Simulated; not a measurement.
## Electronic structure of Zr8MnSi7O32 (cell charge +1, with a compensating background) (cell with a defect) in real space

```yaml
crystal:
  lattice:
    - [0.00000, 6.67752, -6.02347]
    - [-6.67752, 0.00000, 6.02347]
    - [6.67752, 0.00000, 6.02347]
  atoms:
    - { symbol: Zr, position: [0.50000, 0.25340, 0.75340] }
    - { symbol: Zr, position: [0.00000, 0.00000, 0.00000] }
    - { symbol: Zr, position: [0.50000, 0.74660, 0.24660] }
    - { symbol: Zr, position: [0.00000, 0.50000, 0.50000] }
    - { symbol: Zr, position: [0.50000, 0.38062, 0.37126] }
    - { symbol: Zr, position: [0.00936, 0.12874, 0.62874] }
    - { symbol: Zr, position: [0.50000, 0.87126, 0.88062] }
    - { symbol: Zr, position: [0.99064, 0.61938, 0.11938] }
    - { symbol: Mn, position: [0.50000, 0.00000, 0.50000] }
    - { symbol: Si, position: [0.00000, 0.75000, 0.75000] }
    - { symbol: Si, position: [0.50000, 0.50000, 0.00000] }
    - { symbol: Si, position: [0.00000, 0.25000, 0.25000] }
    - { symbol: Si, position: [0.00080, 0.87501, 0.37501] }
    - { symbol: Si, position: [0.50000, 0.62579, 0.62499] }
    - { symbol: Si, position: [0.99920, 0.37421, 0.87421] }
    - { symbol: Si, position: [0.50000, 0.12499, 0.12579] }
    - { symbol: O, position: [0.31226, 0.81285, 0.31285] }
    - { symbol: O, position: [0.81571, 0.56864, 0.56691] }
    - { symbol: O, position: [0.31818, 0.31874, 0.81874] }
    - { symbol: O, position: [0.81571, 0.06691, 0.06864] }
    - { symbol: O, position: [0.00055, 0.69279, 0.37582] }
    - { symbol: O, position: [0.50000, 0.44335, 0.62568] }
    - { symbol: O, position: [0.99945, 0.19224, 0.87527] }
    - { symbol: O, position: [0.50000, 0.94244, 0.12957] }
    - { symbol: O, position: [0.00055, 0.87582, 0.19279] }
    - { symbol: O, position: [0.50000, 0.62957, 0.44244] }
    - { symbol: O, position: [0.99945, 0.37527, 0.69224] }
    - { symbol: O, position: [0.50000, 0.12568, 0.94335] }
    - { symbol: O, position: [0.18429, 0.25293, 0.25121] }
    - { symbol: O, position: [0.68774, 0.00060, 0.50060] }
    - { symbol: O, position: [0.18429, 0.75121, 0.75293] }
    - { symbol: O, position: [0.68182, 0.50056, 0.00056] }
    - { symbol: O, position: [0.50000, 0.18715, 0.49940] }
    - { symbol: O, position: [0.00172, 0.93309, 0.74879] }
    - { symbol: O, position: [0.50000, 0.68126, 0.99944] }
    - { symbol: O, position: [0.99828, 0.43136, 0.24707] }
    - { symbol: O, position: [0.18713, 0.05756, 0.55756] }
    - { symbol: O, position: [0.68303, 0.80776, 0.80721] }
    - { symbol: O, position: [0.18233, 0.55665, 0.05665] }
    - { symbol: O, position: [0.68303, 0.30721, 0.30776] }
    - { symbol: O, position: [0.81767, 0.87432, 0.37432] }
    - { symbol: O, position: [0.31697, 0.62473, 0.62418] }
    - { symbol: O, position: [0.81287, 0.37043, 0.87043] }
    - { symbol: O, position: [0.31697, 0.12418, 0.12473] }
    - { symbol: O, position: [0.00172, 0.24879, 0.43309] }
    - { symbol: O, position: [0.50000, 0.99940, 0.68715] }
    - { symbol: O, position: [0.99828, 0.74707, 0.93136] }
    - { symbol: O, position: [0.50000, 0.49944, 0.18126] }
```

Spin-polarised.

These are results of DFT PBE, scalar-relativistic, plane waves, PAW, not measurements.

Core electrons are frozen (PAW), and the valence fields are smoothed inside the atomic spheres.

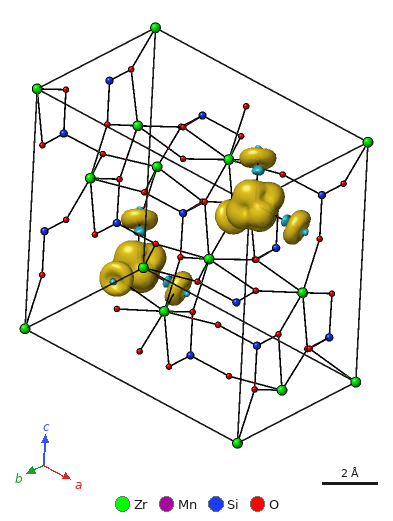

Figure 1. Isosurfaces of the spin density (up minus down) at +0.04 (yellow) and −0.04 e/Å³ (cyan), seen at an oblique angle. Sticks mark near contacts.

Which atoms carry the moments, and with what signs?

Answer. The spin density sits on Mn: +1.3 μB in one cell of 48 atoms, with smaller moments on other sites: O (up to +0.06 μB): a single local moment. The cell of the calculation (48 atoms) carries 2.0 μB of net spin moment.

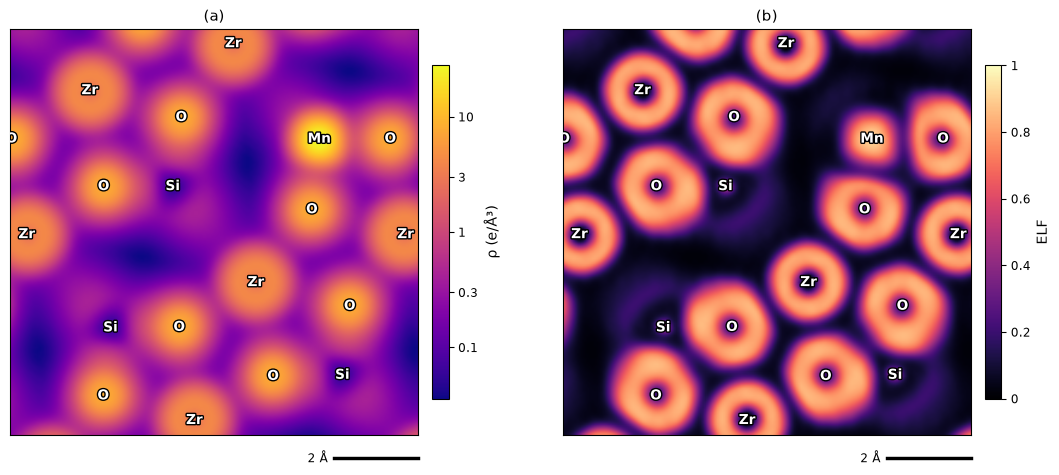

Figure 2. (a) valence electron density; (b) ELF on the (011̄) plane of the calculation cell.

Interpret the plot.

Answer.
- The section cuts through Zr, Mn, Si and O sites.
- Si–O (1.63 Å): ρ is about 1.2 e/Å³ halfway; the ELF peaks at about 0.85 between the atoms, as expected for a polar covalent bond.
- Mn–O (1.68 Å): ρ at the midpoint is about 1.4 e/Å³; the ELF peaks at about 0.75 in the valence shell of O, 0.5 Å from its nucleus, and is about 0.35 at the midpoint.
- Zr–O (2.11 Å): ρ is about 0.64 e/Å³ halfway; the ELF peaks at about 0.85 in the valence shell of O, 0.6 Å from its nucleus, and drops to about 0.20 between the two atoms: no shared electron pair shows on this line.
- Zr–O (2.14 Å): ρ at the midpoint is about 0.59 e/Å³; the ELF peaks at about 0.85 in the valence shell of O, 0.6 Å from its nucleus, and drops to about 0.20 between the two atoms (no shared electron pair shows on this line).
- Zr–O (2.24 Å): the density is about 0.48 e/Å³ at the midpoint; the ELF peaks at about 0.85 in the valence shell of O, 0.6 Å from its nucleus, and drops to about 0.15 between the two atoms; no localised pair shows between them.
- Between the atoms the lowest density in this plane is 0.04 e/Å³.
- The features right at Zr and Mn lie inside the PAW spheres, where the map follows smoothed inner orbitals and isn't to be read closely.

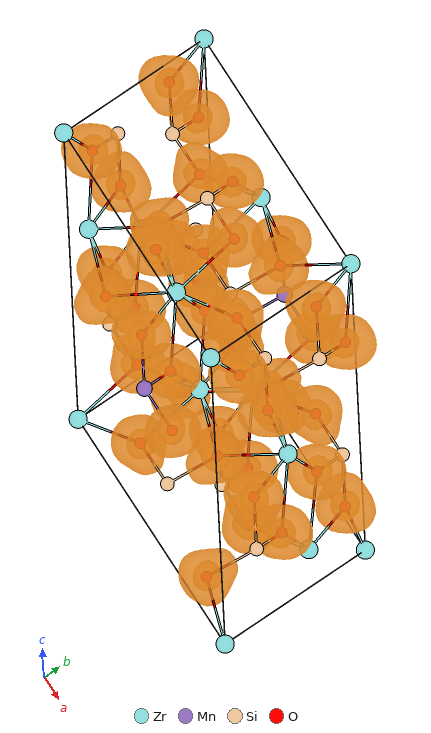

Figure 3. Isosurface of the ELF at 0.75 (orange), seen slightly off an axis. Core shells and regions of very low density are left out. Sticks mark near contacts.

Describe the localisation domains.

Answer. At this value the surface marks out 28 regions on O in which the atom's valence shell and bonds are merged and four regions wrapped around O (the valence shell of each), counted in one cell of 48 atoms. Any copies at cell faces, edges or corners count once.

Does the calculation make it a metal, or give it a gap?

Answer. It is gapped, with a Kohn–Sham gap of 1.1 eV on the k-point mesh, an upper bound to the gap of this method.

The PBE relaxation behind this (48 atoms in its input) needed 74 s (wall time) on 4 threads of Intel Xeon Platinum 8488C (Sapphire Rapids), with a peak memory of 2.7 GiB. Launch command: `dft run input.yaml --threads 4 --pin off --max-ram 10240MiB --backend cpu --events-out ev --progress --plain --runs-dir out`. The host was shared, so the time is rough. The program was a development build.
